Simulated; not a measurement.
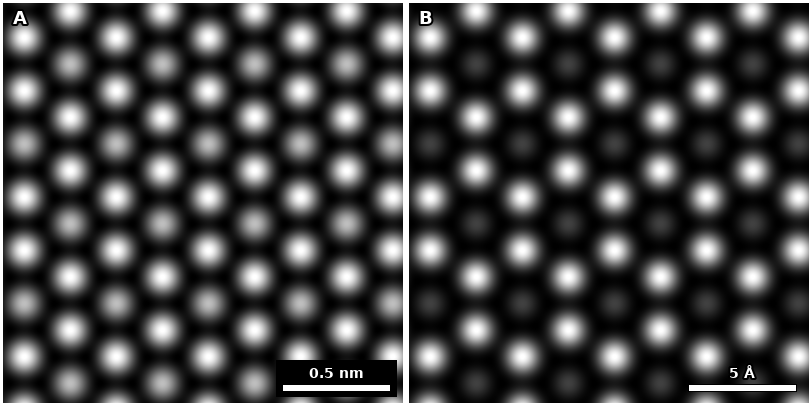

Two simulated images of the same area of CaCuSb (P6_3/mmc, No. 194) along [001], with a probe of 1.30 Å. One is incoherent Z contrast (Z^1.7 per atom), the other the projected potential of neutral atoms blurred by the probe (iDPC-like, thin sample). Brightness is counted from the darkest point of the image. Atomic positions: the end point of a relaxation at fixed volume with DFT r2SCAN, scalar-relativistic, plane waves, PAW.

**Which panel is which, and how can one tell?**

B is the Z-contrast image and A the potential image. The columns of 2 Ca per repeat reach about 25 % of the brightest peak (1 Sb + 1 Cu) in B but about 74 % in A, mainly since the potential grows much more slowly with atomic number.

Run time: the r2SCAN fixed-volume relaxation behind this (6 atoms in its input) needed 71 s on one thread (processor not recorded). The program was a development build.
